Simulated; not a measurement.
## Geometry relaxation, with input and output: ZnS

The run: geometry relaxation of ZnS (F-43m, 2 atoms in the cell). Method and program: DFT PBEsol, scalar-relativistic, plane waves, PAW, no spin polarisation.

The structure derives from an entry of the Crystallography Open Database. Figures and captions count atoms from 1; the log counts them from 0 in places.

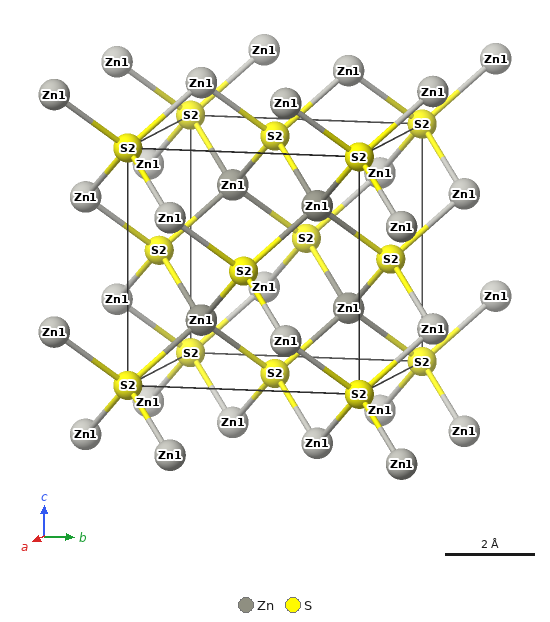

The starting structure (ball-and-stick view of the cell 4 times as large as that of the calculation, set on its symmetry axes, seen slightly off an axis; neighbours outside the cell are drawn fainter; atoms are numbered from 1 in the order of the input). Near neighbours in the crystal (not all of them lie inside the picture): Zn has 4 S at 2.34 Å; S has 4 Zn at 2.34 Å.

### The input
```yaml
crystal:
  lattice:
    - [0.0, 2.702, 2.702]
    - [2.702, 0.0, 2.702]
    - [2.702, 2.702, 0.0]
  atoms:
    - { symbol: Zn, position: [0.25, 0.25, 0.25] }
    - { symbol: S, position: [0.0, 0.0, 0.0] }
basis:
  ecutwfc: 420
kpoints:
  mp_grid: { grid: [10, 10, 10] }
hamiltonian:
  xc: pbesol
scf:
  occupations: { method: gaussian, width: 0.02 }
output:
  forces: true
  stress: true
  eigenvalues: true
  write_density: true
  write_potential: true
  elf: true
  volumetric_format: npy
relax:
  adjacent_minimum: "off"
  f_tol: 0.005
  max_steps: 80
  cell: { stress_tol: 0.05 }
```

Machine: 2 threads of Intel Xeon @ 2.90GHz (Ice Lake), 64 GiB of memory available, shared host.

Launched with:
```bash
dft run input.yaml --threads 2 --pin off --max-ram 5120MiB --backend cpu --events-out ev --progress --plain --runs-dir out
```

### What the program printed
```
Engine: dft, x86_64-unknown-linux-gnu
Pseudopotentials: kind: paw
Pseudopotential: Zn, paw, valence charge 12, recommended cutoff 420 eV (normal), Zn.paw
Pseudopotential: S, paw, valence charge 6, recommended cutoff 420 eV (normal), S.paw
Functional definition: PBEsol
  exchange = pbesol_x
  correlation = pbesol_c
Crystal: 2 atoms, lattice volume = 39.454 Å³
Basis set: ecut = 420 eV, 749 PW (Γ), exchange–correlation on 54×54×54 points (8 copies of the dense FFT grid, shifted against one another)
Bands: 13, of which v1, the nominal top of the filled ones, is band 9 counted from 1 (8 counted from 0)
Symmetry: 24 space group operations
Space group: F-43m (ITA 216), of the structure as read, at distance tolerance 3.4e-5 Å
k-points: 47 of 1000 (time reversal used)
Non-local potential: Zn, projectors of the file, l = 0: 2, l = 1: 2, l = 2: 3, l = 3: 1
Non-local potential: S, projectors of the file, l = 0: 2, l = 1: 2, l = 2: 2
PAW form: soft (Blöchl's): semilocal exchange-correlation on the pseudo side does not see the compensation charge
PAW frozen core: Zn, regenerated for the run's functional, and the local potential with it (the file was generated under x = pbe(κ = 0.804, μ = 0.2195149727645171), c = pbe(β = 0.06672455060314922))
PAW frozen core: S, regenerated for the run's functional, and the local potential with it (the file was generated under x = pbe(κ = 0.804, μ = 0.2195149727645171), c = pbe(β = 0.06672455060314922))
PAW one-centre angular grid: Zn, 590 points (default); XC on 64 Gauss nodes
PAW one-centre angular grid: S, 110 points (default); XC on 64 Gauss nodes
Initial density: superposition of atomic densities (neutral atoms: chi_scale 0, normalization atom), corrected by the library's trained network
Initial wavefunctions: pseudopotential atomic-orbital guess
Functional: x = pbesol(κ = 0.804, μ = 0.12345679012345678), c = pbesol(β = 0.046)
SCF iter   1: F=—  HF=-4167.438363 eV  |F-HF|=—  |Δ(HF+E_count)|=         —  Δρ=5.48e-3  dr2=1.43e-2  ethr=1.77e-3  ⟨swp⟩=5.7  Hψ=3703  notcnv=0
preconditioner: auto → none  [insulator: Δε(μ)=1.917 eV  Ē_g=12.093 eV  σ=0.020 eV  W_gap=1.00  n_scr=14 (ndim 8)  ℏωp=25.1 eV  f_vac=0.026  D(μ)=0.00/eV (n_scr^D=0)  ε∞_Penn≈5.3]
SCF iter   2: F=—  HF=-4167.433942 eV  |F-HF|=—  |Δ(HF+E_count)|=   4.42e-3  Δρ=9.02e-4  dr2=1.62e-4  ethr=7.92e-5  ⟨swp⟩=3.0  Hψ=1600  notcnv=0
SCF iter   3: F=—  HF=-4167.433972 eV  |F-HF|=—  |Δ(HF+E_count)|=   3.05e-5  Δρ=7.06e-4  dr2=1.07e-4  ethr=9.00e-7  ⟨swp⟩=2.0  Hψ=975  notcnv=0
SCF iter   4: F=—  HF=-4167.433991 eV  |F-HF|=—  |Δ(HF+E_count)|=   1.85e-5  Δρ=2.80e-4  dr2=2.54e-5  ethr=5.95e-7  ⟨swp⟩=2.0  Hψ=987  notcnv=0
SCF iter   5: F=—  HF=-4167.433970 eV  |F-HF|=—  |Δ(HF+E_count)|=   2.10e-5  Δρ=2.40e-5  dr2=1.10e-7  ethr=1.41e-7  ⟨swp⟩=2.0  Hψ=987  notcnv=0
SCF iter   6: F=-4167.433970 eV  HF=-4167.433970 eV  |F-HF|=1.43e-9  |Δ(HF+E_count)|=   1.32e-7  Δρ=4.95e-6  dr2=5.58e-9  ethr=5.56e-10  ⟨swp⟩=8.8  Hψ=4317  notcnv=0
SCF 1 converged in 6 iterations: F = -4167.433970 eV  dr2 = 5.58e-9
  greatest PAW one-centre occupation: 0.983 electrons in one spin orbital (limit 2), on the Zn atom at site 0 (counted from 0), in its partial waves of l = 2
relax step   1: F+E_penalty+E_count = -4167.43397001 eV  Δ(F+E_penalty+E_count) = +0.000e0 eV  max|allowed force component| = 2.035e-16 eV/Å  Δτ_max = 0.0000 Å  P = -1.973 GPa  Ω = 39.454 Å³  (6 SCF iters, dr2 threshold 1.00e-7 eV, accepted)
Crystal: 2 atoms, lattice volume = 38.854 Å³
Initial density: handed on by an earlier stage of this run
Initial wavefunctions: those handed on with the density
iter 1 solved again at ethr=1.06e-6 eV; its pass at ethr=3.10e-3 eV (dr2=1.92e-4 eV) is discarded
SCF iter   1: F=—  HF=-4167.439571 eV  |F-HF|=—  |Δ(HF+E_count)|=         —  Δρ=7.50e-4  dr2=1.80e-4  ethr=1.06e-6  ⟨swp⟩=2.0  Hψ=4317  notcnv=0
preconditioner: auto → none  [insulator: Δε(μ)=2.039 eV  Ē_g=12.193 eV  σ=0.020 eV  W_gap=1.00  n_scr=14 (ndim 8)  ℏωp=25.3 eV  f_vac=0.017  D(μ)=0.00/eV (n_scr^D=0)  ε∞_Penn≈5.3]
SCF iter   2: F=—  HF=-4167.439530 eV  |F-HF|=—  |Δ(HF+E_count)|=   4.09e-5  Δρ=2.34e-4  dr2=2.39e-5  ethr=9.98e-7  ⟨swp⟩=2.6  Hψ=974  notcnv=0
SCF iter   3: F=—  HF=-4167.439528 eV  |F-HF|=—  |Δ(HF+E_count)|=   1.88e-6  Δρ=2.43e-4  dr2=1.15e-5  ethr=1.33e-7  ⟨swp⟩=2.0  Hψ=987  notcnv=0
SCF iter   4: F=—  HF=-4167.439526 eV  |F-HF|=—  |Δ(HF+E_count)|=   2.14e-6  Δρ=2.18e-5  dr2=1.74e-7  ethr=1.11e-9  ⟨swp⟩=7.3  Hψ=4233  notcnv=0
SCF iter   5: F=-4167.439526 eV  HF=-4167.439526 eV  |F-HF|=4.23e-9  |Δ(HF+E_count)|=   7.68e-8  Δρ=9.75e-6  dr2=2.09e-8  ethr=9.66e-10  ⟨swp⟩=8.9  Hψ=4399  notcnv=0
SCF 2 converged in 5 iterations: F = -4167.439526 eV  dr2 = 2.09e-8
relax step   2: F+E_penalty+E_count = -4167.43952588 eV  Δ(F+E_penalty+E_count) = -5.556e-3 eV  max|allowed force component| = 8.327e-17 eV/Å  Δτ_max = 0.0000 Å  P = -0.862 GPa  Ω = 38.854 Å³  energy of the carried Pulay correction = +2.256e-4 eV  (5 SCF iters, dr2 threshold 2.00e-7 eV, accepted)
Crystal: 2 atoms, lattice volume = 38.402 Å³
iter 1 solved again at ethr=6.75e-7 eV; its pass at ethr=3.10e-3 eV (dr2=1.22e-4 eV) is discarded
SCF iter   1: F=—  HF=-4167.440900 eV  |F-HF|=—  |Δ(HF+E_count)|=         —  Δρ=6.00e-4  dr2=1.13e-4  ethr=6.75e-7  ⟨swp⟩=2.0  Hψ=4321  notcnv=0
preconditioner: auto → none  [insulator: Δε(μ)=2.089 eV  Ē_g=12.251 eV  σ=0.020 eV  W_gap=1.00  n_scr=14 (ndim 8)  ℏωp=25.4 eV  f_vac=0.015  D(μ)=0.00/eV (n_scr^D=0)  ε∞_Penn≈5.3]
SCF iter   2: F=—  HF=-4167.440874 eV  |F-HF|=—  |Δ(HF+E_count)|=   2.62e-5  Δρ=1.81e-4  dr2=1.46e-5  ethr=6.26e-7  ⟨swp⟩=2.6  Hψ=982  notcnv=0
SCF iter   3: F=—  HF=-4167.440872 eV  |F-HF|=—  |Δ(HF+E_count)|=   1.20e-6  Δρ=1.97e-4  dr2=7.48e-6  ethr=8.13e-8  ⟨swp⟩=2.0  Hψ=987  notcnv=0
SCF iter   4: F=—  HF=-4167.440871 eV  |F-HF|=—  |Δ(HF+E_count)|=   1.37e-6  Δρ=1.62e-5  dr2=9.87e-8  ethr=1.11e-9  ⟨swp⟩=6.9  Hψ=4029  notcnv=0
SCF iter   5: F=-4167.440871 eV  HF=-4167.440871 eV  |F-HF|=3.49e-9  |Δ(HF+E_count)|=   2.65e-8  Δρ=7.45e-6  dr2=1.21e-8  ethr=5.49e-10  ⟨swp⟩=8.5  Hψ=4067  notcnv=0
SCF 3 converged in 5 iterations: F = -4167.440871 eV  dr2 = 1.21e-8
relax step   3: F+E_penalty+E_count = -4167.44087103 eV  Δ(F+E_penalty+E_count) = -1.345e-3 eV  max|allowed force component| = 4.626e-17 eV/Å  Δτ_max = 0.0000 Å  P = +0.042 GPa  Ω = 38.402 Å³  energy of the carried Pulay correction = +3.982e-4 eV  (5 SCF iters, dr2 threshold 2.00e-7 eV, accepted)
Initial wavefunctions: pseudopotential atomic-orbital guess (no wavefunctions were taken with the density)
iter 1 solved again at ethr=2.07e-7 eV; its pass at ethr=3.10e-3 eV (dr2=3.73e-5 eV) is discarded
SCF iter   1: F=—  HF=-4167.440480 eV  |F-HF|=—  |Δ(HF+E_count)|=         —  Δρ=4.08e-5  dr2=1.94e-7  ethr=2.07e-7  ⟨swp⟩=3.0  Hψ=5318  notcnv=0
preconditioner: auto → none  [insulator: Δε(μ)=2.088 eV  Ē_g=12.253 eV  σ=0.020 eV  W_gap=1.00  n_scr=14 (ndim 8)  ℏωp=25.4 eV  f_vac=0.017  D(μ)=0.00/eV (n_scr^D=0)  ε∞_Penn≈5.3]
SCF iter   2: F=—  HF=-4167.440475 eV  |F-HF|=—  |Δ(HF+E_count)|=   5.22e-6  Δρ=5.08e-5  dr2=4.67e-7  ethr=1.08e-9  ⟨swp⟩=2.0  Hψ=1014  notcnv=0
SCF iter   3: F=—  HF=-4167.440475 eV  |F-HF|=—  |Δ(HF+E_count)|=   3.81e-8  Δρ=1.49e-5  dr2=6.99e-8  ethr=1.08e-9  ⟨swp⟩=2.0  Hψ=987  notcnv=0
SCF iter   4: F=—  HF=-4167.440475 eV  |F-HF|=—  |Δ(HF+E_count)|=   5.94e-8  Δρ=2.26e-6  dr2=1.19e-9  ethr=3.88e-10  ⟨swp⟩=2.0  Hψ=987  notcnv=0
SCF iter   5: F=—  HF=-4167.440475 eV  |F-HF|=—  |Δ(HF+E_count)|=  2.36e-11  Δρ=6.64e-7  dr2=7.45e-11  ethr=6.63e-12  ⟨swp⟩=3.0  Hψ=1034  notcnv=0
SCF iter   6: F=-4167.440475 eV  HF=-4167.440475 eV  |F-HF|=1.82e-12  |Δ(HF+E_count)|=  3.73e-11  Δρ=5.95e-8  dr2=5.69e-13  ethr=1.00e-12  ⟨swp⟩=5.1  Hψ=2494  notcnv=0
SCF 4 converged in 6 iterations: F = -4167.440475 eV  dr2 = 5.69e-13
relax step   4: F+E_penalty+E_count = -4167.44047460 eV  Δ(F+E_penalty+E_count) = +3.964e-4 eV  max|allowed force component| = 3.701e-17 eV/Å  Δτ_max = 0.0000 Å  P = +0.041 GPa  Ω = 38.402 Å³  stress off target by 4.09e-2 GPa  SCF on the basis re-selected at this cell (its energy is not comparable with the rows above)  (6 SCF iters)
```

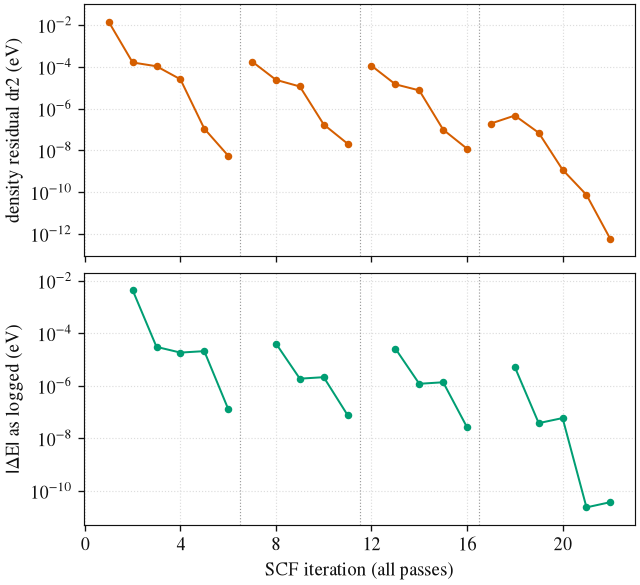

Convergence of the self-consistent field: density residual dr2 and size of the energy change against the SCF iteration. The dotted lines part the SCF passes of the relaxation: geometry steps, rejected trials and re-solves on a re-selected basis. The passes take 6, 5, 5 and 6 iterations.

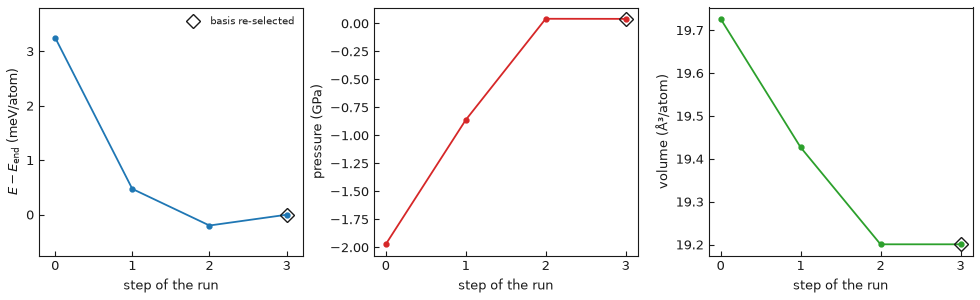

Progress of the relaxation, step by step (the first geometry is step 0 here and step 1 in the log).

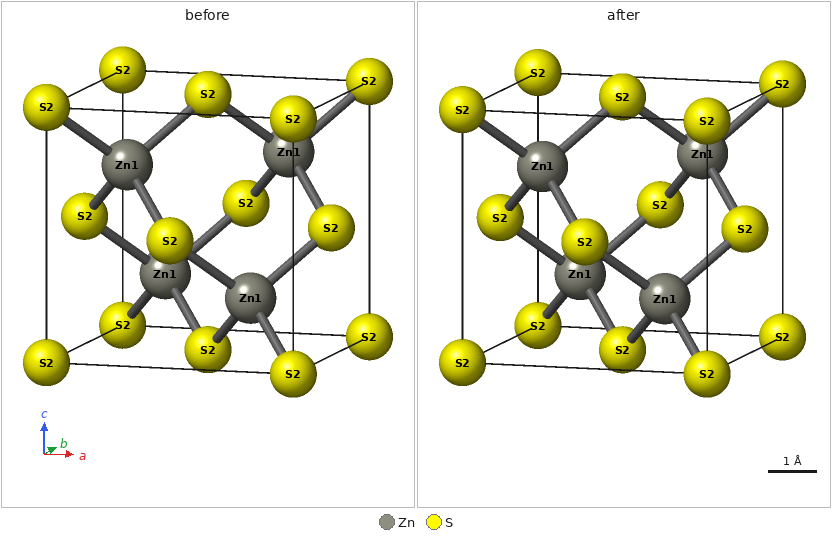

Before (left) and after (right) the relaxation, at one scale (ball-and-stick view of the cell 4 times as large as that of the calculation, set on its symmetry axes, seen slightly off an axis). After 2 geometry steps the energy has fallen by 3.5 meV per atom. All forces vanish by symmetry, so only the cell relaxes. The pressure goes from −1.97 to 0.04 GPa. No atom moves by more than 0.005 Å relative to the cell. The volume changes by −2.7 %, with a = b = c 5.404 → 5.356 Å (−0.9 %). Among the contacts that change: Zn1–S2 2.340 → 2.319 Å. The space group stays F-43m (No. 216). A last SCF at the same geometry on a re-selected plane-wave basis shifts the energy by +0.2 meV per atom. (Atoms are counted from 1 in the order of the input.)

```
basis re-selected at this cell: Δ(F+E_penalty+E_count) = +3.964e-4 eV, ΔP = -0.001 GPa vs the last step (what re-selecting the basis moved, of the pressure what is left beyond the Pulay correction that the steps carried, after the strain that the cell walked since its last selection, with what the two solves' SCF thresholds leave and, on support functions, any second-order correction that the steps lacked; it is no measure of the basis error at this ecutwfc). This SCF's stress stands 4.09e-2 GPa from its target on what of the cell is left free (relax.cell.stress_tol is 5.00e-2 GPa) and its largest allowed force component is 3.70e-17 eV/Å (relax.f_tol is 5.00e-3 eV/Å): within both
SCF converged after 6 iterations
Free energy (F): -4167.440475 eV
Harris-Foulkes:  -4167.440475 eV  (|F-HF|=1.82e-12)
Internal energy: -4167.440475 eV  (E = F + TS)
E sigma→0 (E₀):  -4167.440475 eV
Fermi energy:    7.087341 eV
--- Per-component energies (eV) ---
  E_band       = 7.390495
  E_kinetic    = 238.654002
  E_local      = -2023.995523  (includes V_loc(G=0)·N_el)
  E_nonlocal   = 643.836138
  E_hartree    = 845.061305
  E_xc         = -232.143319
  E_vxc        = -140.353053  (∫ρ·V_xc dr)
  E_paw        = -2374.991502  (= ΣΔE_a)
  E_vpaw       = -400.873307  (= ΣTr[D̂ρ^β])
  E_aug_tail   = -0.000371  (compensation charges beyond the density's cutoff)
  E_ewald      = -1264.720510
  E_core_change = 0.859304  (= ΣΔE_core)
  E_smearing   = -0.000000  (= −TS)
  E_closure    = 0.000000  (closes the sum)
  Σ components = -4167.440475   (vs F -4167.440475, Δ=0.00e0)
--- Forces (eV/Å), atoms counted from 1 ---
  atom   1  Zn     0.00000000     0.00000000     0.00000000
  atom   2  S      0.00000000    -0.00000000    -0.00000000
  max |Σ_I F_I| component: 2.78e-17 eV/Å
--- Stress (GPa, compression-positive) ---
        0.040946       0.000000      -0.000000
       -0.000000       0.040946       0.000000
       -0.000000       0.000000       0.040946
  P = ⅓ Tr σ = 0.0409 GPa (0.409 kbar)
--- Band table (eV; the first three rows and the last of 47) ---
  k-point 0: bands = ["-7.3046", "-0.4430", "-0.4430", "-0.4430", "0.0889", "0.0889", "6.0433", "6.0433", "6.0433", "8.1312", "12.2949", "12.2949", "12.2949"]
  k-point 1: bands = ["-7.2242", "-0.4457", "-0.4284", "-0.4284", "0.0874", "0.0874", "5.2192", "5.9395", "5.9395", "8.7579", "12.2106", "12.4725", "12.4725"]
  k-point 2: bands = ["-7.0017", "-0.4348", "-0.3922", "-0.3922", "0.0872", "0.0872", "3.8143", "5.6888", "5.6888", "9.3941", "12.4760", "12.8226", "12.8226"]
  k-point 46: bands = ["-5.9653", "-0.3358", "-0.1381", "-0.0178", "0.0846", "0.5008", "1.2817", "3.1605", "3.2255", "11.1834", "11.7812", "14.3282", "14.4662"]
--- Relaxed structure (3 steps of the walk, 3 accepted, 1 SCFs on fresh bases) ---
  F+E_penalty+E_count = -4167.44047460 eV   max|allowed force component| = 3.701e-17 eV/Å   (the final SCF, on the basis selected at the relaxed cell)
  cell:  # Å, volume = 38.4017 Å³
    - [-1.5286116098686771e-33, 2.677770167970503, 2.677770167970503]
    - [2.677770167970503, 8.662132455922499e-34, 2.677770167970503]
    - [2.677770167970503, 2.677770167970503, 6.623983642764262e-34]
  atoms:
    - { symbol: Zn, position: [0.24999999999999997, 0.24999999999999997, 0.24999999999999997] }
    - { symbol: S, position: [-2.762020183012782e-34, -1.098868244854548e-34, 2.9996133170353873e-34] }
```

### Trajectory as extended XYZ (Å, eV, eV/Å), 4 frames, from step=1 to step=4
```
2
Lattice="0.0000 2.7020 2.7020 2.7020 0.0000 2.7020 2.7020 2.7020 0.0000" Properties=species:S:1:pos:R:3:forces:R:3 step=1 energy=-4167.43397 pressure_GPa=-1.97
Zn    1.3510    1.3510    1.3510    0.0000   0.0000   0.0000
S     0.0000    0.0000    0.0000    0.0000   0.0000   0.0000
2
Lattice="0.0000 2.6883 2.6883 2.6883 0.0000 2.6883 2.6883 2.6883 0.0000" Properties=species:S:1:pos:R:3:forces:R:3 step=2 energy=-4167.43953 pressure_GPa=-0.86
Zn    1.3441    1.3441    1.3441    0.0000   0.0000   0.0000
S     0.0000    0.0000    0.0000    0.0000   0.0000   0.0000
2
Lattice="0.0000 2.6778 2.6778 2.6778 0.0000 2.6778 2.6778 2.6778 0.0000" Properties=species:S:1:pos:R:3:forces:R:3 step=3 energy=-4167.44087 pressure_GPa=0.04
Zn    1.3389    1.3389    1.3389    0.0000   0.0000   0.0000
S     0.0000    0.0000    0.0000    0.0000   0.0000   0.0000
2
Lattice="0.0000 2.6778 2.6778 2.6778 0.0000 2.6778 2.6778 2.6778 0.0000" Properties=species:S:1:pos:R:3:forces:R:3 step=4 energy=-4167.44048 pressure_GPa=0.04
Zn    1.3389    1.3389    1.3389    0.0000   0.0000   0.0000
S     0.0000    0.0000    0.0000    0.0000   0.0000   0.0000
```

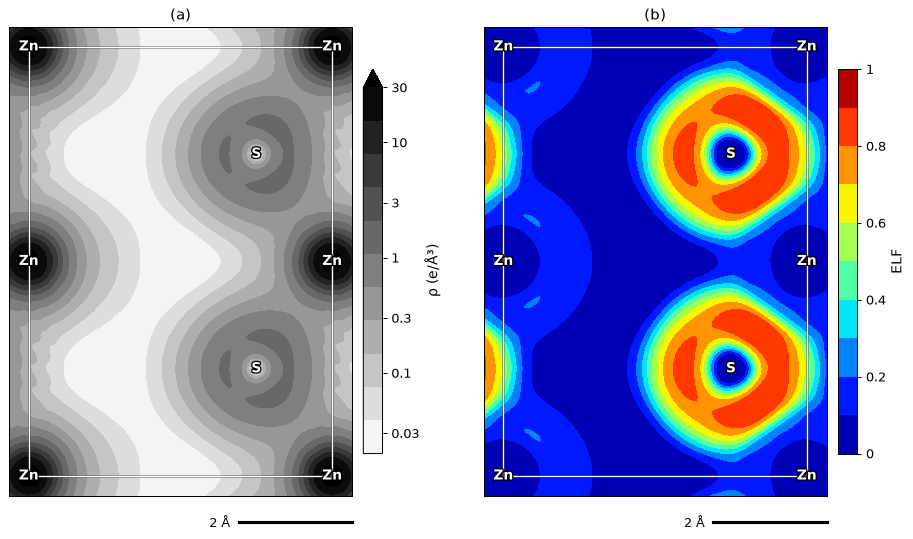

(a) valence charge density (pseudo); (b) ELF on the (011) plane of the conventional cell. Atoms in the plane: Zn and S. Zn–S (2.32 Å): the density is about 0.53 e/Å³ at the midpoint; the ELF is about 0.55 at the midpoint. Away from the nuclei the density in this plane falls to 0.02 e/Å³ at its lowest. The fields are those of the smooth PAW valence density.

### Summary

- outcome: converged
- space group (tolerance 0.01 Å): F-43m (216)
- electrons treated: 18
- free energy: −4167.4405 eV
- Fermi energy: 7.087 eV
- gap on the k-point mesh: 2.09 eV
- pressure: 0.04 GPa
- final volume: 38.40 Å³
- largest force (length of the vector) at the end: under 0.001 eV/Å
- final cell: a = 3.787 Å, b = 3.787 Å, c = 3.787 Å, α = 60.00°, β = 60.00°, γ = 60.00°
- wall time: 8.1 s (CPU time 15 s)
- peak memory: 0.4 GiB
